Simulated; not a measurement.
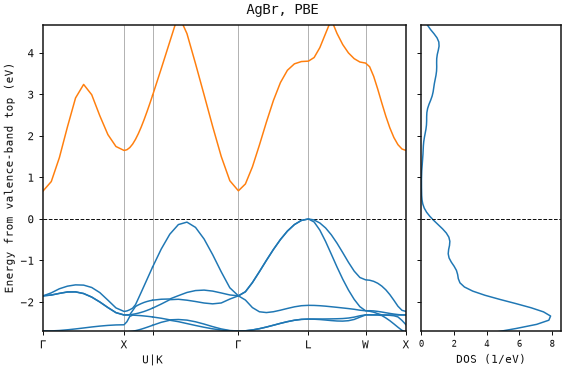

Band structure and density of states. Energies are counted from the top of the valence band. The DOS curve is built from the levels of the k mesh with Gaussians 0.55 eV wide, which also blur the band edges; ripples of that width can come from the mesh.

System: rocksalt AgBr, space group Fm-3m, 2 atoms in the primitive cell, relaxed with r2SCAN; cubic a = 5.786 Å.

Level of theory: PBE, built-in PAW set, no spin polarisation, no spin-orbit coupling, 8×8×8 k mesh, 420 eV cutoff.

### Read off the fundamental gap and say whether it is direct.

The bands leave a gap. The gap along this path is 0.68 eV and indirect, from the valence-band top at L to the conduction-band bottom at Γ; the smallest direct gap is 2.53 eV, at Γ.

### How many bands meet at the valence-band top?

Two bands meet at the valence-band top at L: it is doubly degenerate (spin aside).

Spin-orbit coupling is left out, which matters for Br. LDA, GGA and most meta-GGA functionals understate gaps.

Run time: the PBE band structure behind this (2 atoms in its input) took 0.85 s (wall time) on 2 threads of Intel Xeon 6975P-C (Granite Rapids). Command: `dft run input.yaml --threads 2 --pin off --max-ram 2211MiB --backend cpu --events-out ev --progress --plain --runs-dir out`. The host was shared, and the program was a development build.
